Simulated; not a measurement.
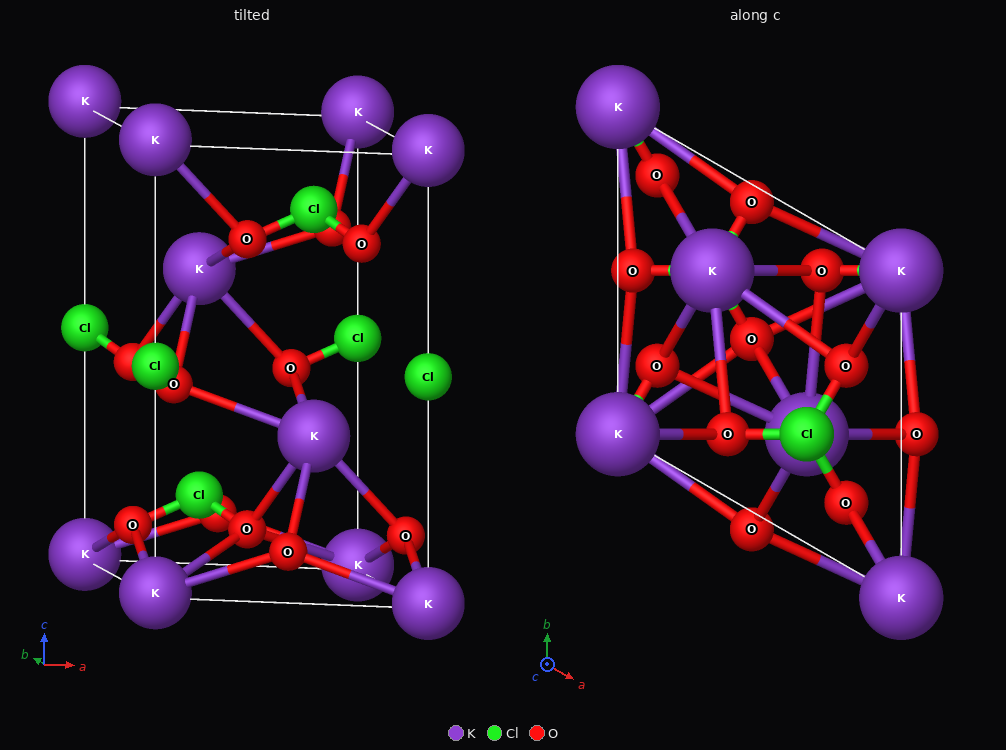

Ball-and-stick representation of a periodic structure, projected slightly off an axis and along the c axis. Thin lines show the conventional unit cell, with boundary atoms drawn in all their periodic places.

KClO₃, space group R3m (No. 160), a = 5.805 Å, b = 5.805 Å, c = 9.377 Å, α = 90.00°, β = 90.00°, γ = 120.00°. The starting point was a structure as deposited in the Crystallography Open Database. Earlier steps of the study may have refined or changed the cell and positions. An electronic-structure calculation with the program was run on it.

This one geometry was computed with an electronic-structure code (DFT, plane waves, PAW) at three levels of theory: LDA, PBE and r2SCAN.

### Which level gives the highest pressure at this volume, and what does that say about its equilibrium volume?

Highest: PBE (0.0 GPa), which points to the largest equilibrium volume. Lowest, with the smallest volume: LDA (-4.9 GPa). Levels within 0.5 GPa of each other can't be told apart.

### How does the band gap change with the level of theory?

LDA: a gap of 5.08 eV, direct; PBE: a gap of 5.21 eV, direct; r2SCAN: a gap of 5.65 eV, direct.

### Collect the results in a table.

| level | cutoff (eV) | k-mesh of the run's cell | gap (eV) | pressure (GPa) |
| --- | --- | --- | --- | --- |
| LDA | 420 | 6×6×6 | 5.08 | -4.9 |
| PBE | 420 | 6×6×6 | 5.21 | 0.0 |
| r2SCAN | 500 | 6×6×6 | 5.65 | -3.1 |

Gaps are taken on the k-mesh or band path of each run.

Wall time of the runs with 5 atoms in the input: LDA single point, 49 s; PBE single point, 53 s; r2SCAN single point, 62 s. They ran on one thread of Intel Xeon 6975P-C (Granite Rapids). Launch command: `dft run input.yaml --threads 1 --pin off --max-ram 2560MiB --backend cpu --events-out ev --progress --plain --runs-dir out`. This isn't a like-for-like benchmark. The hosts were shared, so the times are rough. The program was a development build.
